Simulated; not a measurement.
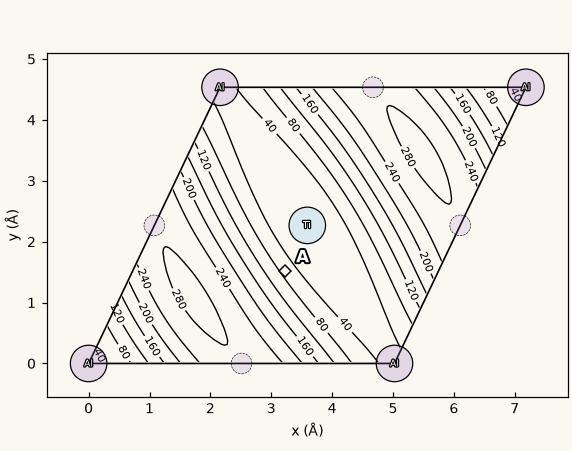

H on a TiAl₃(110) slab cut from the I4/mmm phase, its upper half relaxed before the scan (8 atoms of substrate and one adsorbate in a 1 × 1 cell). 
- H is moved over the surface cell at a fixed height above a rigid substrate; the origin of the map has the adsorbate above Al8; the height is held at 3.10 Å.
- Places are given modulo a cell vector. The map is drawn in real space over the plane of the surface.
- The scan uses a 6 × 6 grid; 13 points were computed and 23 follow by symmetry.
- Energies: meV, counted from the lowest grid point.
- The runs have no spin polarisation, so an open-shell adsorbate far from the surface lies too high. With one adsorbate in each 1 × 1 cell, its nearest image is 5.0 Å away, so neighbouring adsorbates interact. At a fixed height the lowest place need not be the adsorption site.
- These are results of DFT PBE+D3(BJ), scalar-relativistic, plane waves, PAW, not measurements. Settings: cutoff 420 eV, k-mesh 6×6×1, gaussian smearing 0.1 eV, no spin polarisation.

Drawn: contour lines labelled in meV, labelled circles for the atoms of the top layer and small ones for the second layer, the outline of one cell of the plane, the point A. Between grid points the surface is interpolated.

Which way does the force act at A, and how strong is it?

Answer. A, at (3/6, 2/6) of the cell vectors, is not a stationary point. The computed force is 0.17 eV/Å in the plane, pointing up and right in the picture (components 0.14 and 0.10 eV/Å).

PAW datasets: the set soft_1.

Time and hardware: the run behind this (9 atoms in its input) needed 6.8 min of wall time on one thread of Arm Neoverse V1. Launch command: `dft run input.yaml --threads 1 --pin off --max-ram 3072MiB --backend cpu --events-out ev --progress --plain --runs-dir out`. The host was shared with other jobs. The program was a development build.
